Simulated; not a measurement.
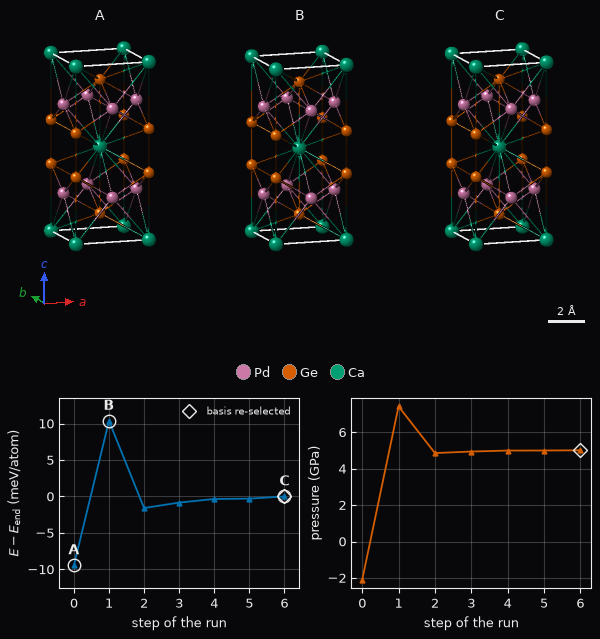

Frames of a relaxation of a crystal of CaGe2Pd2 (set up in I4/mmm), marked on the history of the run. A ball-and-stick model of the conventional cell (2 times the calculation's cell), seen slightly off an axis. Lengths and directions refer to the drawn axes.

The run lets cell and atoms move.

Level of theory: Kohn-Sham DFT of a periodic cell, PBEsol, built-in PAW.

The input:
```yaml
crystal:
  lattice:
    - [-2.1545804327, 2.1545804327, 5.0560525547]
    - [2.1545804327, -2.1545804327, 5.0560525547]
    - [2.1545804327, 2.1545804327, -5.0560525547]
  atoms:
    - { symbol: Pd, position: [0.25, 0.75, 0.5] }
    - { symbol: Pd, position: [0.75, 0.25, 0.5] }
    - { symbol: Ge, position: [0.6237858, 0.6237858, 0.0] }
    - { symbol: Ge, position: [0.3762142, 0.3762142, 0.0] }
    - { symbol: Ca, position: [0.0, 0.0, 0.0] }
hamiltonian:
  xc: pbesol
  pseudopotentials: { kind: paw }
kpoints:
  mp_grid: { grid: [9, 9, 9] }
scf:
  occupations: { method: fermi_dirac, width: 0.05 }
output:
  forces: true
  stress: true
  eigenvalues: true
relax:
  f_tol: 0.01
  max_steps: 40
  cell: { stress_tol: 0.05, p_target: 5.0 }
```

Launched with:
```bash
dft run input.yaml --threads 2 --pin off --max-ram 5632MiB --backend cpu --events-out ev --progress --plain --runs-dir out
```

Describe the path.

The energy rises by 9.4 meV per atom in 5 accepted moves (6 points after the start). With the target pressure of 5 GPa, the enthalpy E + pV changes by −29.2 meV per atom. Largest force component: 0.14 eV/Å at the start, 0.0037 eV/Å at the end. The pressure goes from −2.10 to 5.01 GPa. The SCF was repeated once at an unchanged geometry on a basis and grid sized afresh for the cell, which shifted the energy by 0.3 meV per atom at most. The largest moves relative to the cell, 0.035 Å, are those of Ge atoms. Ca and Pd stay in place. The volume changes by −6.6 %, with a = b 4.309 → 4.168 Å (−3.3 %), c 10.112 → 10.094 Å (−0.2 %). Some distances before and after: Ca–Ge 3.294 → 3.188 Å, Ge–Ge 2.503 → 2.428 Å, Ca–Pd 3.322 → 3.273 Å, Ge–Pd 2.504 → 2.461 Å. The space group stays I4/mmm (No. 139). The run took 32 s on 2 threads of Intel(R) Xeon(R) 6975P-C (Granite Rapids), on a shared host, peak memory 0.59 GiB. Energy changes below include the shifts from bases selected anew. From step 0 to 1: Ge atoms move most (0.02 Å), volume −7.9 %, energy +19.8 meV per atom. From step 1 to 6: Ge atoms move most (0.02 Å), volume +1.4 %, energy −10.4 meV per atom.

```csv
step,"E − E(0), meV/atom","largest force component, eV/Å","pressure, GPa","volume, Å³/atom",note
0,0.00,0.1425,-2.10,18.777,
1,19.82,0.2758,7.42,17.289,
2,7.86,0.0708,4.86,17.590,
3,8.61,0.0214,4.94,17.557,
4,9.10,0.0141,5.00,17.540,
5,9.15,0.0034,5.00,17.539,
6,9.45,0.0037,5.01,17.539,"same geometry, new basis"
```
